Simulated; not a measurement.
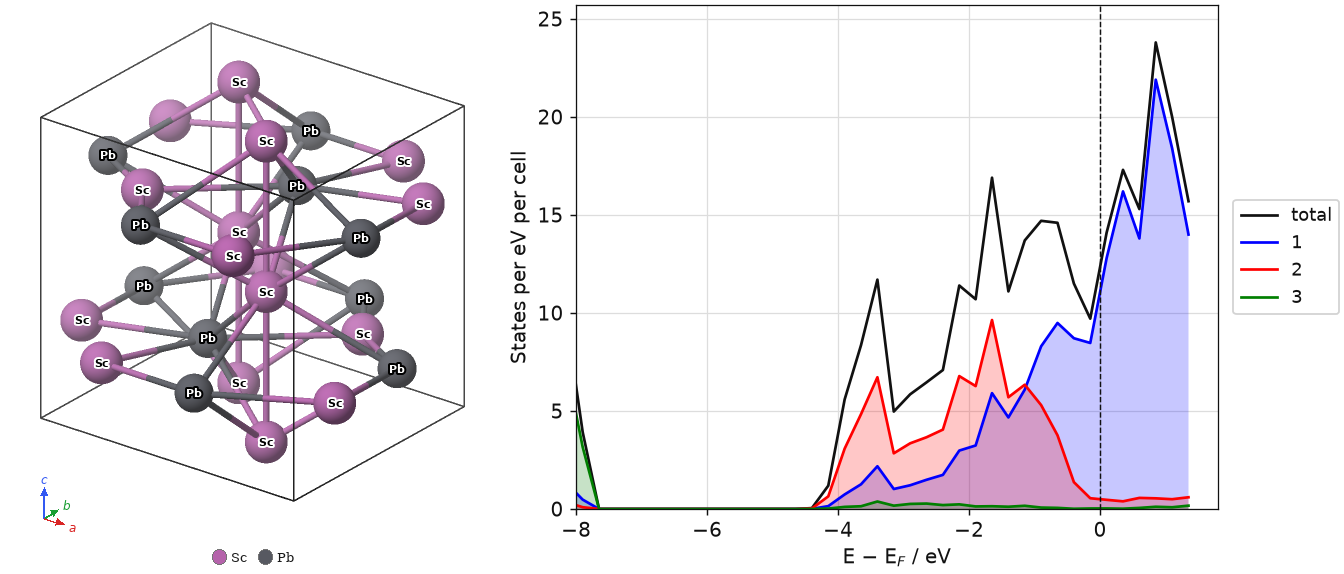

Density of states, beside the structure. Energies are counted from the Fermi level. The partial curves are projected on Löwdin-orthogonalised atomic shells.

Structure: Sc5Pb3, space group P6_3/mcm (No. 193), 16 atoms in the cell, a database entry, rescaled; a = 8.59 Å, b = 8.59 Å, c = 6.25 Å, α = 90.00°, β = 90.00°, γ = 120.00°.

Level of theory: DFT with PBE, PAW plane waves, no spin polarisation, 5×5×6 k mesh, 420 eV cutoff, Fermi-Dirac smearing of 0.1 eV.

### The numbered curves are projections. Which is which? The candidates: Pb 6p, Pb 6s, Sc 3d.

1 is Sc 3d; 2 is Pb 6p; 3 is Pb 6s.

### Metal or insulator, and how many states lie at the Fermi level?

It is a metal. The density of states at the Fermi level is about 12 per eV and cell (mean within 0.25 eV), or 0.74 per atom.

Spin-orbit coupling is left out, which matters for Pb.

Timing: the run behind this (16 atoms in its input) needed 2.8 min of wall time on one thread (processor not recorded). The program was a development build.
